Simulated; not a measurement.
# Energy of ZrSeS along an even scaling of the cell

System: ZrSeS (P3m1, 3 atoms in the cell).
Method: Kohn-Sham DFT of a periodic cell, LDA, built-in PAW, no spin polarisation.

The 6 runs differ only in the geometry, by an even scaling of the cell at fixed fractional positions. The structure derives from a Materials Project entry.

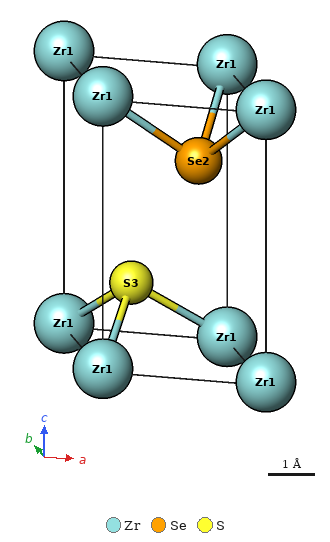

Figure 1. The structure of run 4 (ball-and-stick view of the cell of the calculation, seen slightly off an axis; atoms are numbered from 1 in the order of the input).

## Input of run 4
```yaml
crystal:
  lattice:
    - [3.7748591526, 0.0, 0.0]
    - [-1.8874295762, 3.2691239218, 0.0]
    - [0.0, 0.0, 6.2761123021]
  atoms:
    - { symbol: Zr, position: [0.0, 0.0, 0.01250955] }
    - { symbol: Se, position: [0.6666666667, 0.3333333333, 0.75337843] }
    - { symbol: S, position: [0.3333333333, 0.6666666667, 0.23411203] }
hamiltonian:
  xc: lda
  pseudopotentials: { kind: paw }
kpoints:
  mp_grid: { grid: [8, 8, 5] }
scf:
  occupations: { method: fermi_dirac, width: 0.05 }
output:
  forces: true
  stress: true
  eigenvalues: true
```

Command:
```bash
dft run input.yaml --threads 2 --pin off --max-ram 5632MiB --backend cpu --events-out ev --progress --plain --runs-dir out
```

Run 3 differs from it as follows:
```diff
-    - [3.7748591526, 0.0, 0.0]
-    - [-1.8874295762, 3.2691239218, 0.0]
-    - [0.0, 0.0, 6.2761123021]
+    - [3.7248551304, 0.0, 0.0]
+    - [-1.8624275651, 3.2258191683, 0.0]
+    - [0.0, 0.0, 6.1929751978]
```

## Results, with one run withheld

```tsv
run	volume per atom (Å³)	free energy per atom, from the lowest run given (meV)	pressure (GPa)	gap on the mesh (eV)
1	23.792	0.00	0.76	0.53
2	24.298	0.65	−1.14	0.56
3	24.804	?	?	?
4	25.817	34.59	−5.77	0.63
5	26.323	54.81	−7.01	0.65
6	26.829	78.74	−8.12	0.67
```

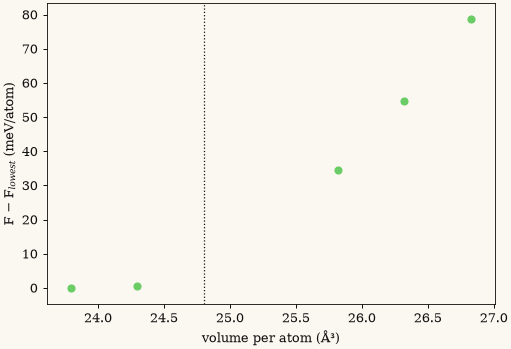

Figure 2. Free energy per atom of the runs given; the dotted line marks run 3.

Estimate the energy of run 3 from the others.

A cubic polynomial in V^(−2/3) (the Birch–Murnaghan form), fitted to the 5 runs given, misses them by under 0.01 meV per atom. With x = V^(−2/3) − 0.11583 Å⁻², it reads F = 20.067 − 9330.8 x + 1.0578e+06 x² + 5.1674e+05 x³ (meV per atom). At run 3 it gives 7.00 meV per atom, and the run itself gives 7.01. The slope of the fit gives a pressure −dF/dV of −2.85 GPa there, and the run prints −2.85 GPa. The fit has its minimum at 23.988 Å³ per atom, where V d²F/dV² gives 91.4 GPa. Cell shape and fractional positions are held, so this is the stiffness under even scaling; the relaxed bulk modulus wasn't computed and can be far lower in a crystal of layers, chains or molecules like this one. The gap on the mesh goes, without turning, from 0.53 eV in run 1 to 0.67 eV in run 6; run 3 has 0.59 eV. These are gaps of this functional on this mesh, which can miss the band edges; they aren't the measured gap.

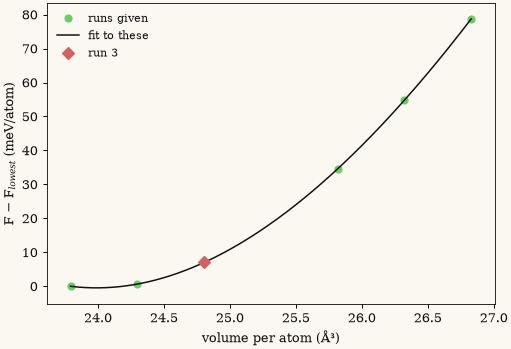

Figure 3. The fit and the withheld run.

## Output, shortened to warnings, some set-up lines, iterations and results (run 3)
```
Basis set: ecut = 420 eV, 1449 PW (Γ)
Symmetry: 6 space group operations
k-points: 40 of 320 (time reversal used)
Initial density: superposition of atomic densities (neutral atoms: chi_scale 0, normalization atom), corrected by the library's trained network
[...]
SCF iter   1: F=—  HF=-10334.602428 eV  |F-HF|=—  |Δ(HF+E_count)|=         —  Δρ=5.86e-3  dr2=3.36e-2  ethr=1.77e-3  ⟨swp⟩=5.5  Hψ=3900  notcnv=0
SCF iter   2: F=—  HF=-10334.596000 eV  |F-HF|=—  |Δ(HF+E_count)|=   6.43e-3  Δρ=2.78e-3  dr2=3.44e-3  ethr=9.89e-5  ⟨swp⟩=1.9  Hψ=1236  notcnv=0
SCF iter   3: F=—  HF=-10334.595422 eV  |F-HF|=—  |Δ(HF+E_count)|=   5.78e-4  Δρ=1.03e-3  dr2=5.70e-4  ethr=1.01e-5  ⟨swp⟩=1.6  Hψ=883  notcnv=0
SCF iter   4: F=—  HF=-10334.595372 eV  |F-HF|=—  |Δ(HF+E_count)|=   4.95e-5  Δρ=1.85e-4  dr2=4.67e-5  ethr=1.68e-6  ⟨swp⟩=2.7  Hψ=1343  notcnv=0
SCF iter   5: F=—  HF=-10334.595374 eV  |F-HF|=—  |Δ(HF+E_count)|=   1.58e-6  Δρ=6.83e-5  dr2=6.37e-6  ethr=1.37e-7  ⟨swp⟩=2.0  Hψ=1480  notcnv=0
SCF iter   6: F=—  HF=-10334.595374 eV  |F-HF|=—  |Δ(HF+E_count)|=   1.79e-7  Δρ=2.53e-5  dr2=7.69e-7  ethr=1.87e-8  ⟨swp⟩=2.0  Hψ=1480  notcnv=0
SCF iter   7: F=-10334.595374 eV  HF=-10334.595374 eV  |F-HF|=1.69e-8  |Δ(HF+E_count)|=   2.24e-7  Δρ=7.18e-6  dr2=6.49e-8  ethr=2.94e-10  ⟨swp⟩=4.7  Hψ=2998  notcnv=0
SCF 1 converged in 7 iterations: F = -10334.595374 eV  dr2 = 6.49e-8
SCF converged after 7 iterations
Free energy (F): -10334.595374 eV
Harris-Foulkes:  -10334.595374 eV  (|F-HF|=1.69e-8)
Internal energy: -10334.595286 eV  (E = F + TS)
E sigma→0 (E₀):  -10334.595330 eV
Entropy (-TS):   -0.000088 eV (-0.029 meV/atom)
Fermi energy:    7.684497 eV
--- Per-component energies (eV) ---
  E_band       = -555.662847
  E_kinetic    = 559.600036
  E_local      = -4004.084238  (includes V_loc(G=0)·N_el)
  E_nonlocal   = -477.870065
  E_hartree    = 1809.236743
  E_xc         = -360.999860
  E_vxc        = -377.662586  (∫ρ·V_xc dr)
  E_paw        = -5243.973938  (= ΣΔE_a)
  E_vpaw       = 125.873642  (= ΣTr[D̂ρ^β])
  E_aug_tail   = -0.000577  (compensation charges beyond the density's cutoff)
  E_ewald      = -2619.244348
  E_core_change = 2.740961  (= ΣΔE_core)
  E_smearing   = -0.000088  (= −TS)
  E_closure    = 0.000000  (closes the sum)
  Σ components = -10334.595374   (vs F -10334.595374, Δ=0.00e0)
--- Forces (eV/Å), atoms counted from 1 ---
  atom   1  Zr     0.00000000    -0.00000000     0.08575739
  atom   2  Se    -0.00000000     0.00000000     0.02971970
  atom   3  S     -0.00000000    -0.00000000    -0.11550997
  max |Σ_I F_I| component: 3.29e-5 eV/Å
--- Stress (GPa, compression-positive) ---
       -3.305798       0.000000       0.000000
        0.000000      -3.305798      -0.000000
       -0.000000      -0.000000      -1.947351
  P = ⅓ Tr σ = -2.8530 GPa (-28.530 kbar)
```

Run times: 6 timed runs behind this (LDA single point; inputs of 3 atoms) took 3.5 to 4.1 s of wall time each (median 3.8 s), on 2 threads of Arm Neoverse V2. The hosts were shared, and the program was a development build.
